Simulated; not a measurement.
Here is a crystal structure:

```cif
data_structure
_symmetry_space_group_name_H-M 'P 1'
_symmetry_Int_Tables_number 1
_cell_length_a 7.3875
_cell_length_b 7.3875
_cell_length_c 7.3875
_cell_angle_alpha 78.925
_cell_angle_beta 78.925
_cell_angle_gamma 78.925
_cell_volume 383.22
loop_
_atom_site_label
_atom_site_type_symbol
_atom_site_fract_x
_atom_site_fract_y
_atom_site_fract_z
_atom_site_occupancy
Al1 Al 0.57838 0.57838 0.24504 1
Al2 Al 0.61250 0.28008 0.61074 1
Al3 Al 0.28008 0.94407 0.27916 1
Al4 Al 0.94407 0.28008 0.27916 1
Al5 Al 0.28008 0.61250 0.61074 1
Al6 Al 0.61250 0.94407 0.94675 1
Al7 Al 0.28001 0.28001 0.94667 1
Al8 Al 0.94357 0.94357 0.61024 1
Al9 Al 0.94407 0.61250 0.94675 1
Al10 Al 0.92021 0.52171 0.58687 1
Al11 Al 0.89379 0.22192 0.88859 1
Al12 Al 0.52171 0.92021 0.58687 1
Al13 Al 0.22192 0.22192 0.56046 1
Al14 Al 0.55470 0.55470 0.87815 1
Al15 Al 0.92021 0.92021 0.18837 1
Al16 Al 0.55470 0.21148 0.22136 1
Al17 Al 0.22192 0.89379 0.88859 1
Al18 Al 0.21148 0.55470 0.22136 1
Se1 Se 0.73381 0.73381 0.40048 1
N1 N 0.73840 0.39861 0.74206 1
N2 N 0.39861 0.07539 0.40507 1
N3 N 0.07539 0.39861 0.40507 1
N4 N 0.39861 0.73840 0.74206 1
N5 N 0.73840 0.07539 0.06528 1
N6 N 0.40985 0.40985 0.07652 1
N7 N 0.06995 0.06995 0.73662 1
N8 N 0.07539 0.73840 0.06528 1
N9 N 0.68046 0.33694 0.34713 1
N10 N 0.68357 0.02123 0.68789 1
N11 N 0.33694 0.68046 0.34713 1
N12 N 0.02123 0.02123 0.35024 1
N13 N 0.35188 0.35188 0.68471 1
N14 N 0.68046 0.68046 0.00361 1
N15 N 0.35188 0.01804 0.01855 1
N16 N 0.02123 0.68357 0.68789 1
N17 N 0.01804 0.35188 0.01855 1
```

### Characterise the structure given above.

Formula: Al18SeN17. The lattice is rhombohedral (trigonal R) and the space group R3m (No. 160). Counting shared atoms by their share gives 18 Al, 1 Se, 17 N, or 36 atoms. With all contacts inside bonding distance counted, the coordination numbers are Al 4, Se 4 and N 4.

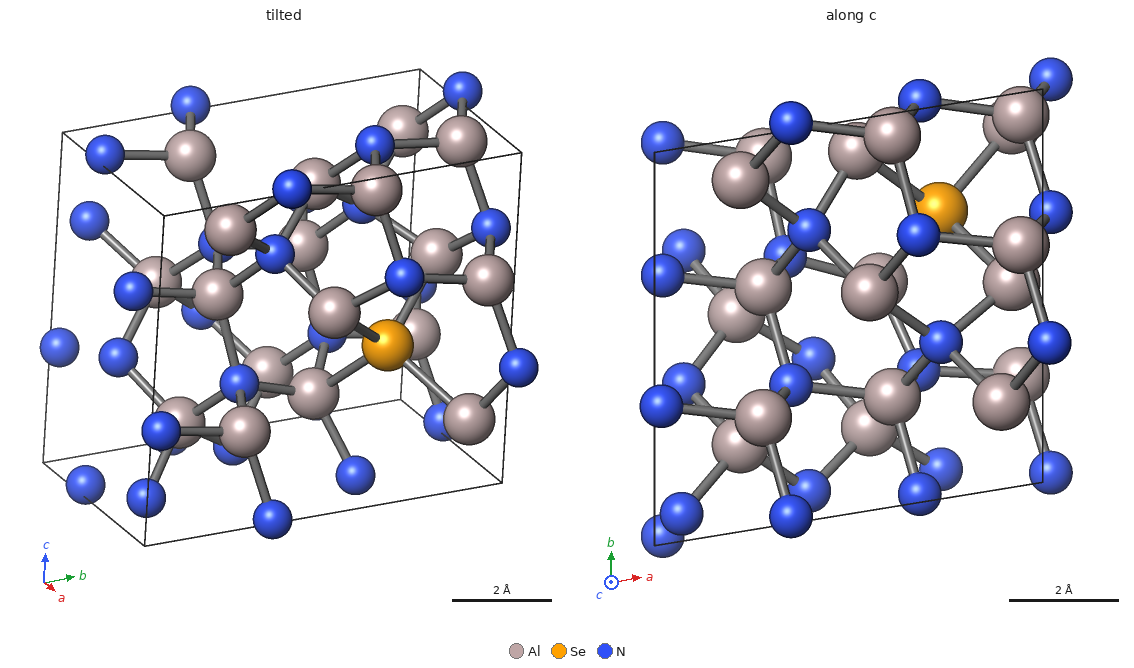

Crystal structure, ball-and-stick style, seen slightly off an axis and along the c axis. The frame is the simulation cell; atoms at its boundary are shown with their periodic copies. Colours: aluminium light grey, selenium orange, nitrogen blue.

The initial geometry was a structure listed in the Materials Project, repeated into a supercell with a point defect put in. The atoms were relaxed in a fixed cell with the program, DFT PBE, scalar-relativistic, plane waves, PAW.

The PBE relaxation behind this (36 atoms in its input) needed 38 s (wall time) on 8 threads of Arm Neoverse V2, with a peak memory of 1.2 GiB. Command: `dft run input.yaml --threads 8 --pin off --max-ram 16384MiB --backend cpu --events-out ev --progress --plain --runs-dir out`. The host was shared with other jobs. The program was a development build.
